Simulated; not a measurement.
## Run report: C$_{13}$O, single-point calculation (part 2 of 2)

C$_{13}$O (slab, 14 atoms in the cell); DFT PBE+D3(BJ), scalar-relativistic, plane waves, PAW, PAW set soft_1, no spin polarisation; cutoff 420 eV, 6×8×1 k-mesh, Gaussian smearing of 0.05 eV. The structure derives from an entry of the Crystallography Open Database.

Geometry of the input (Å; fractional positions):
```
4.9292  0.0000  0.0000
0.6166  3.5587  0.0000
0.0000  0.0000  23.5476
C  0.3564  0.1500  0.1699
C  0.8564  0.1500  0.1699
C  0.0989  0.2100  0.1987
C  0.5989  0.2100  0.1987
C  0.0841  0.3299  0.2564
C  0.5841  0.3299  0.2564
C  0.3267  0.3895  0.2844
C  0.8267  0.3895  0.2844
C  0.3105  0.5194  0.3445
C  0.8105  0.5194  0.3445
C  0.0532  0.5779  0.3694
C  0.5532  0.5779  0.3694
O  0.1782  0.5779  0.5010
C  0.1782  0.5779  0.5498
```

```
WARN: The output density's exchange-correlation potential varies sharply where the density is thin. Do not read a vacuum level from v_tot or v_xc, or from such a field of the output density. On a cell that repeats whose density bears no net charge and no dipole along the vacuum's axis use v_es (v_loc + v_h of the components); under efield.dipole_correction with no amplitude use v_es + v_field, which holds any external_charges[].barrier, or the levels of the report's work_function block, which leave it out; under a non-zero efield.amplitude the vacuum is tilted and has no level; on a cell that repeats and bears such a dipole with no correction it is tilted too, and efield.dipole_correction with no amplitude gives each side of its ramp a level where efield: is served; in a cell that repeats whose density bears a net charge (total_charge, or a fill off its count) it is curved and has none; of a slab under crystal.periodic whose density bears no net charge use v_es, which has a level on each side, short of where the two are joined; of another it falls or rises all the way out and has none; of a slab beside external_charges read slab_vacuum_level instead, which it has where they leave it neutral. The grid or the basis barely resolves most such structure, and the values can differ between equally converged runs; as a rule a tighter scf.convergence.dr2_threshold does not remove it. Where the density itself ripples (under the LDA too) a higher basis.ecutwfc lessens it. The files hold the spikes' plane waves up to the density's cutoff. Files: v_tot_of_output_density and the like, and their columns of v_z.tsv (output.write_potential); v_xc_of_output_density and the like, and their columns of v_comp_z.tsv (output.write_potential_components). Measured: with its Gaussian average of σ = 0.25 Å subtracted twice, the exchange-correlation potential is over 0.1 eV at 1425 of the grid points where the equally averaged density (valence and model cores) is under 1e-3 e/Å³, and 1.73 eV at the most among them, at an averaged density of 7.3e-4 e/Å³. The input density's (outcome.potential() and, of a run that writes arrays, v_tot and v_xc) is over 0.1 eV, so measured, at 1434 points of its own thin density, 1.73 eV at the most. See output.write_potential in the manual, Limitations
SCF converged after 19 iterations
Free energy (F): -3816.396286 eV
Harris-Foulkes:  -3816.396286 eV  (|F-HF|=1.12e-8)
Internal energy: -3816.380029 eV  (E = F + TS)
E sigma→0 (E₀):  -3816.388158 eV
Entropy (-TS):   -0.016256 eV (-1.161 meV/atom)
Fermi energy:    -2.667067 eV
Dipole field:    D = 0.015971 V/Å  (p = 0.036456 e·Å, saw-weighted, corrected)
Work function:   Φ+ = 6.4827 eV   Φ− = 6.8587 eV
Levels:          The Fermi level and band energies are counted from a zero that moves with the ramp; work functions are not
--- Per-component energies (eV) ---
  E_band       = -630.896578
  E_kinetic    = 1280.641255
  E_local      = -28360.601657  (includes V_loc(G=0)·N_el)
  E_nonlocal   = 365.986127
  E_hartree    = 13523.999448
  E_xc         = -668.235344
  E_vxc        = -824.082831  (∫ρ·V_xc dr)
  E_paw        = -1461.048270  (= ΣΔE_a)
  E_vpaw       = -141.845565  (= ΣTr[D̂ρ^β])
  E_aug_tail   = 0.000958  (compensation charges beyond the density's cutoff)
  E_efield     = 0.000291  (sawtooth field / dipole correction)
  E_vefield    = 1.008715  (∫n·V_field dr)
  E_ewald      = 11504.354012
  E_disp       = -1.476849  (pairwise vdW)
  E_smearing   = -0.016256  (= −TS)
  E_closure    = 0.000000  (closes the sum)
  Σ components = -3816.396286   (vs F -3816.396286, Δ=0.00e0)
--- Forces (eV/Å), atoms counted from 1 ---
  atom   1  C      0.02031038     0.47789818     1.72419452
  atom   2  C      0.00373853     0.47479748     1.71635743
  atom   3  C     -0.01189495    -0.94754752    -3.18999264
  atom   4  C     -0.00425799    -0.94247662    -3.18124236
  atom   5  C     -0.01871600     0.46606681     1.44576906
  atom   6  C      0.01131366     0.47071772     1.45779540
  atom   7  C     -0.01459813     0.00349332     0.02021047
  atom   8  C      0.01144095    -0.00826122    -0.00496856
  atom   9  C      0.00175319     0.03038487     0.08810503
  atom  10  C     -0.00785580    -0.01943296    -0.06489501
  atom  11  C     -0.06753216    -0.01309819    -0.09968880
  atom  12  C      0.05873948     0.01031980     0.08161465
  atom  13  O      0.02304302    -0.00489789     1.53898813
  atom  14  C     -0.00548823     0.00202207    -1.53215240
  max |Σ_I F_I| component: 9.49e-5 eV/Å
--- Band table (eV; the first three rows and the last of 26) ---
  k-point 0: bands = ["-25.7033", "-21.4691", "-19.7262", "-17.3335", "-17.2458", "-17.1935", "-15.5417", "-15.3281", "-13.5204", "-13.4986", "-12.8800", "-10.8443", "-9.7748", "-9.6204", "-8.8306", "-8.5972", "-8.4674", "-8.3304", "-8.0849", "-7.4155", "-7.0205", "-5.9340", "-5.9296", "-5.4001", "-4.5260", "-4.1736", "-3.1917", "-3.0722", "-3.0149", "-2.1270", "-1.7261", "-1.3001", "-0.2514", "0.3769", "1.2048", "1.2480", "1.8256", "2.8255", "3.1683", "3.5823", "3.8802", "4.2541", "4.6686"]
  k-point 1: bands = ["-25.6992", "-21.4355", "-19.7022", "-17.3225", "-17.2487", "-17.1537", "-15.5324", "-15.3130", "-13.5206", "-13.4889", "-12.8787", "-10.8329", "-9.7756", "-9.6223", "-8.8454", "-8.7737", "-8.5971", "-8.3212", "-8.1649", "-7.4155", "-7.1970", "-5.9296", "-5.8722", "-5.4368", "-4.7500", "-4.2359", "-3.1810", "-3.0394", "-3.0030", "-2.0812", "-1.8273", "-1.4042", "-0.2325", "0.3145", "1.2299", "1.3052", "1.6064", "3.1963", "3.3940", "3.7707", "4.0348", "4.6345", "4.8028"]
  k-point 2: bands = ["-25.6892", "-21.3514", "-19.6439", "-17.2969", "-17.2198", "-17.0930", "-15.5059", "-15.2813", "-13.5122", "-13.4747", "-12.8774", "-10.8052", "-9.7782", "-9.6268", "-9.4237", "-8.8295", "-8.5971", "-8.3454", "-8.2984", "-7.6282", "-7.4154", "-5.9296", "-5.7312", "-5.5884", "-5.0995", "-4.5100", "-3.1567", "-2.9744", "-2.9643", "-2.0976", "-1.9844", "-1.6625", "-0.2870", "0.2153", "1.1239", "1.3024", "1.3517", "3.7092", "4.2288", "4.3382", "4.6619", "4.9164", "5.2342"]
  k-point 25: bands = ["-25.6744", "-20.1589", "-20.1523", "-18.5294", "-18.5225", "-16.3072", "-16.3019", "-12.6664", "-12.6612", "-11.4347", "-11.4316", "-10.7922", "-10.7678", "-10.7332", "-9.2114", "-9.2068", "-8.7504", "-8.7453", "-8.5691", "-8.5055", "-8.5047", "-8.2966", "-6.8408", "-6.8358", "-5.5049", "-4.5404", "-4.5360", "-2.6460", "-2.6385", "-2.5359", "-2.5279", "0.1725", "0.1817", "0.6296", "1.2303", "2.8917", "2.8935", "4.9066", "4.9168", "5.4653", "6.1442", "6.7776", "6.8020"]
```

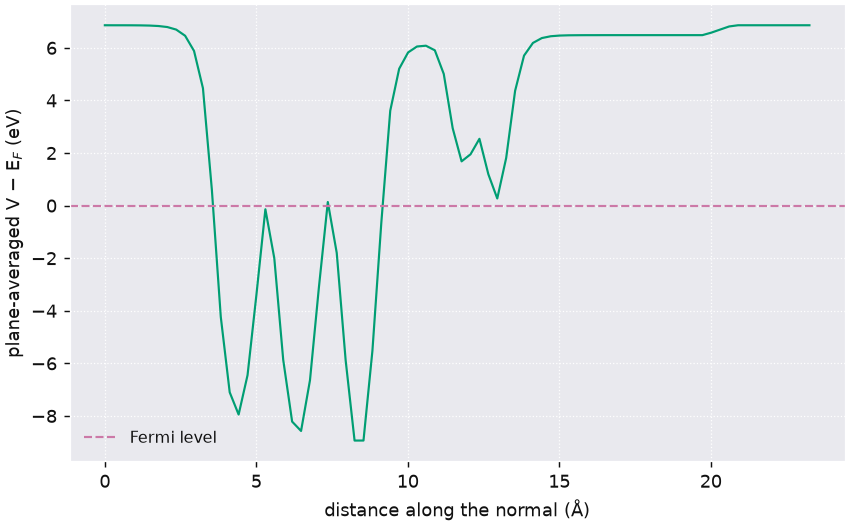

**Figure 1.** Plane average of the electrostatic potential energy of an electron across the cell, from the Fermi level. The vacuum level lies 6.48 eV above the Fermi level on the upper side and 6.86 eV on the lower.

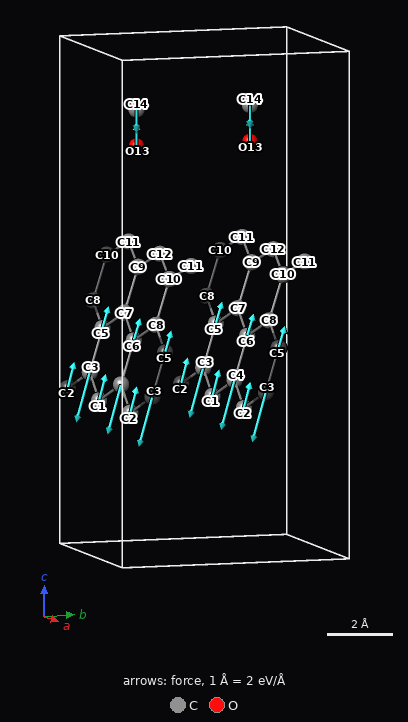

**Figure 2.** Forces on the atoms as teal arrows (ball-and-stick view of the 1 × 2 repeat of the cell, with the vacuum cut short, seen slightly off an axis; neighbours outside the cell are drawn fainter; atoms are numbered from 1 in the order of the input); the smallest are left out. The largest act on C3 (3.33 eV/Å); C4 (3.32 eV/Å); C1 (1.79 eV/Å); C2 (1.78 eV/Å), among others. The geometry is not a stationary point of this energy.

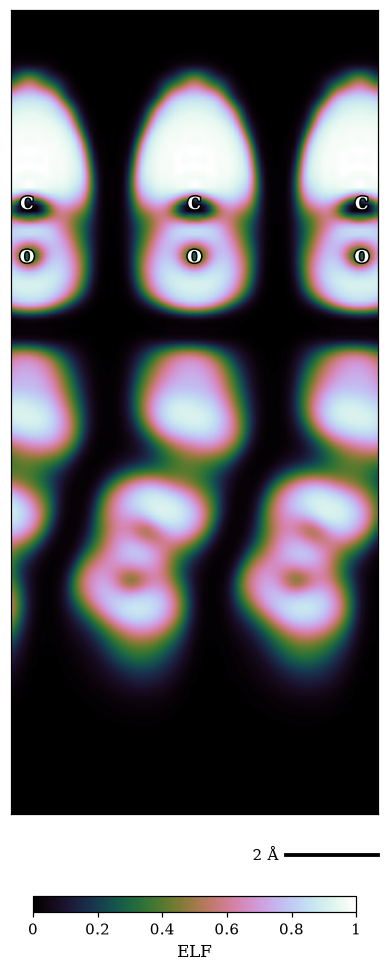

**Figure 3.** ELF on the (100) plane of the calculation cell, a cut from vacuum to vacuum. Atoms in the plane: O and C. C–O (1.15 Å): the ELF peaks at about 0.85 between the atoms (inside overlapping PAW spheres, so only a guide); a double or triple bond. The plotted fields are those of the smooth pseudo-waves, so they aren't physical inside the PAW spheres.

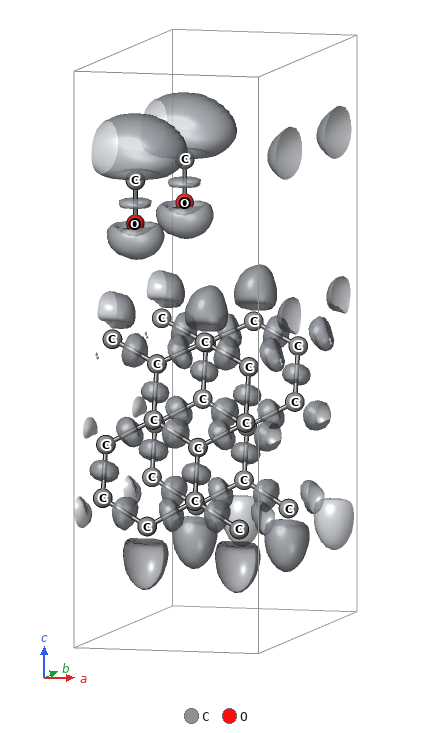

**Figure 4.** Isosurface of the ELF at 0.8 (grey), seen slightly off an axis. Only the valence region is drawn (cores and ρ < 0.01 e/Å³ removed). Sticks mark near contacts. Profiles from the grid: C–O (1.15 Å): the ELF peaks at about 0.85 between the atoms (inside overlapping PAW spheres, so only a guide); a multiple bond by its length, whose ELF region spreads away from the axis.

### Results in brief

```json
{"quantity": "outcome", "value": "converged"}
{"quantity": "electrons treated", "value": "58"}
{"quantity": "free energy", "value": "−3816.3963 eV"}
{"quantity": "work function, top face", "value": "6.48 eV"}
{"quantity": "work function, bottom face", "value": "6.86 eV"}
{"quantity": "Fermi energy", "value": "−2.667 eV"}
{"quantity": "gap on the k-point mesh", "value": "none (metallic)"}
{"quantity": "work function (upper face)", "value": "6.48 eV"}
{"quantity": "largest force (length of the vector)", "value": "3.328 eV/Å"}
{"quantity": "wall time", "value": "80 s"}
{"quantity": "peak memory", "value": "0.65 GiB"}
```

### Remarks

The program warns: the exchange-correlation potential is rough where the density is thin.

Hardware: one thread of Arm Neoverse V2. The host was shared with other jobs. The program was a development build.
